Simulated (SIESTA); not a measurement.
# Energy of HgSe along an even scaling of the cell

System: HgSe (2 atoms in the cell).
Method: Kohn-Sham DFT of a periodic cell, PBEsol, PseudoDojo 0.4 standard, converted to PSML, no spin polarisation (SIESTA 5.4.2).

The 7 runs differ only in the geometry, by an even scaling of the cell at fixed fractional positions. The structure derives from an entry of the Crystallography Open Database.

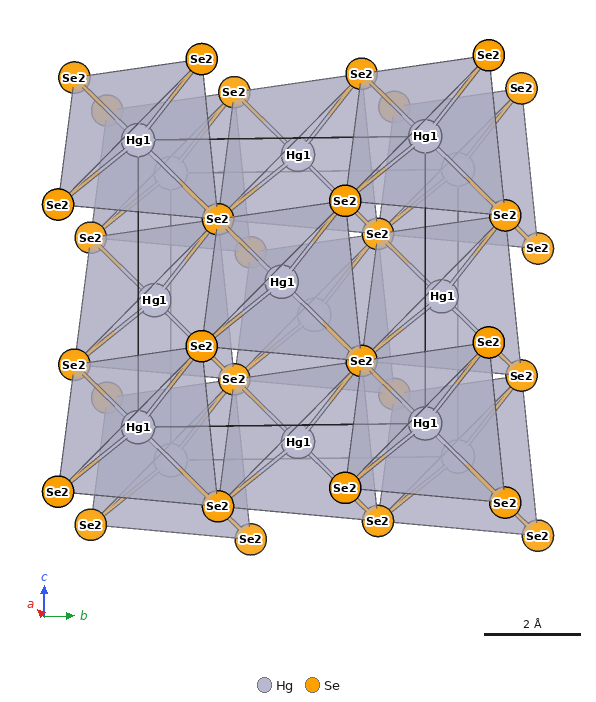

Figure 1. The structure of run 4 (polyhedral view of the cell 4 times as large as that of the calculation, set on its symmetry axes, seen at an oblique angle; polyhedra are completed across the faces of the cell; atoms are numbered from 1 in the order of the input). An atom can appear more than once, as a periodic image.

## Input of run 4
```
SystemName                      HgSe
SystemLabel                     HgSe
NumberOfSpecies                 2
NumberOfAtoms                   2
%block ChemicalSpeciesLabel
  1  80 Hg
  2  34 Se
%endblock ChemicalSpeciesLabel

LatticeConstant                 1.0 Ang
%block LatticeVectors
     0.0000000000     3.0390000000     3.0390000000
     3.0390000000     0.0000000000     3.0390000000
     3.0390000000     3.0390000000     0.0000000000
%endblock LatticeVectors
AtomicCoordinatesFormat         Fractional
%block AtomicCoordinatesAndAtomicSpecies
     0.0000000000     0.0000000000     0.0000000000  1  Hg
     0.7500000000     0.7500000000     0.7500000000  2  Se
%endblock AtomicCoordinatesAndAtomicSpecies

%block kgrid.MonkhorstPack
    8   0   0  0.0
    0   8   0  0.0
    0   0   8  0.0
%endblock kgrid.MonkhorstPack
XC.Functional                   GGA
XC.Authors                      PBEsol
PAO.BasisSize                   DZP
PAO.EnergyShift                 0.003 Ry
Mesh.Cutoff                     800 Ry
OccupationFunction              FD
ElectronicTemperature           0.05 eV
MaxSCFIterations                120
SCF.MustConverge                false
SCF.Mixer.Method                Pulay
SCF.Mixer.Weight                0.25
SCF.Mixer.History               8
SCF.DM.Tolerance                5.0e-05
SCF.H.Tolerance                 1.0e-03 eV
WriteForces                     true
Charge.Mulliken                 end
%block PAO.Basis
  Hg 5
  n=5 0 2
    2.588 0.000
  n=6 0 2
    5.681 0.000
  n=5 1 2
    3.064 0.000
  n=6 1 1
    5.681
  n=5 2 2
    4.967 0.000
  Se 4
  n=4 0 2
    5.129 0.000
  n=4 1 2
    6.708 0.000
  n=3 2 2
    2.662 0.000
  n=4 2 1
    6.708
%endblock PAO.Basis
```

Command:
```bash
siesta HgSe.fdf > HgSe.out 2>&1
```

Run 3 differs from it as follows:
```diff
-     0.0000000000     3.0390000000     3.0390000000
-     3.0390000000     0.0000000000     3.0390000000
-     3.0390000000     3.0390000000     0.0000000000
+     0.0000000000     3.0186034123     3.0186034123
+     3.0186034123     0.0000000000     3.0186034123
+     3.0186034123     3.0186034123     0.0000000000
```

## Results, with one run withheld

| run | volume per atom (Å³) | free energy per atom, from the lowest run given (meV) | pressure (GPa) |
| --- | --- | --- | --- |
| 1 | 26.383 | 57.23 | 7.07 |
| 2 | 26.944 | 35.48 | 5.38 |
| 3 | 27.505 | ? | ? |
| 4 | 28.067 | 8.38 | 2.47 |
| 5 | 28.628 | 2.36 | 1.24 |
| 6 | 29.189 | 0.00 | 0.11 |
| 7 | 29.751 | 1.46 | −0.91 |

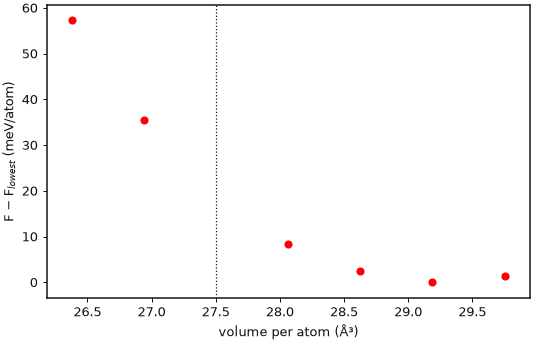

Figure 2. Free energy per atom of the runs given; the dotted line marks run 3.

Fit the runs given and predict run 3.

A cubic polynomial in V^(−2/3) (the Birch–Murnaghan form), fitted to the 6 runs given, misses them by at most 0.13 meV per atom. With x = V^(−2/3) − 0.10815 Å⁻², it reads F = 7.779 + 5614.3 x + 1.03e+06 x² + 5.2257e+06 x³ (meV per atom). At run 3 it gives 19.39 meV per atom, and the run itself gives 19.39. The slope of the fit gives a pressure −dF/dV of 3.81 GPa there, and the run prints 3.85 GPa. The fit has its minimum at 29.238 Å³ per atom, where V d²F/dV² gives 53.3 GPa: the bulk modulus at this level, since symmetry fixes the shape and the positions.

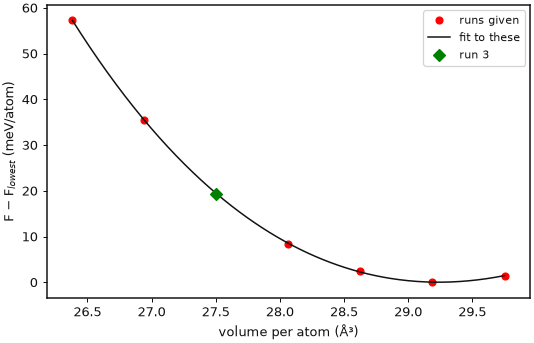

Figure 3. The fit and the withheld run.

## Some lines of the output (run 3)
```
[...]
outcell: Cell volume (Ang**3)        :     55.0108
stepf: Fermi-Dirac step function
siesta: Etot    =     -7806.776183
siesta: FreeEng =     -7806.780641
        iscf     Eharris(eV)        E_KS(eV)     FreeEng(eV)     dDmax    Ef(eV) dHmax(eV)
siesta: E_KS(eV) =            -7826.3299
siesta: E_KS - E_eggbox =     -7826.3299
siesta: Etot    =     -7826.329911
siesta: FreeEng =     -7826.330503
siesta:         Fermi =      -3.179520
siesta: Cell volume =         55.010827 Ang**3
    Orbital volume contribution        =           1.169168 eV
```

Notes: Points of doubt noted for this run: mulliken charges of long orbitals; valence orbitals made in semicore potential. Spin–orbit coupling is left out, which matters for Hg. With a small basis of atomic orbitals these values can differ much from converged plane-wave results.

Timing: 7 timed runs behind this (PBEsol single point; inputs of 2 atoms) took 20 to 21 s of wall time each (median 20 s), on one thread of Intel Xeon 6975P-C (Granite Rapids). The hosts were shared with other jobs, which can slow a run.
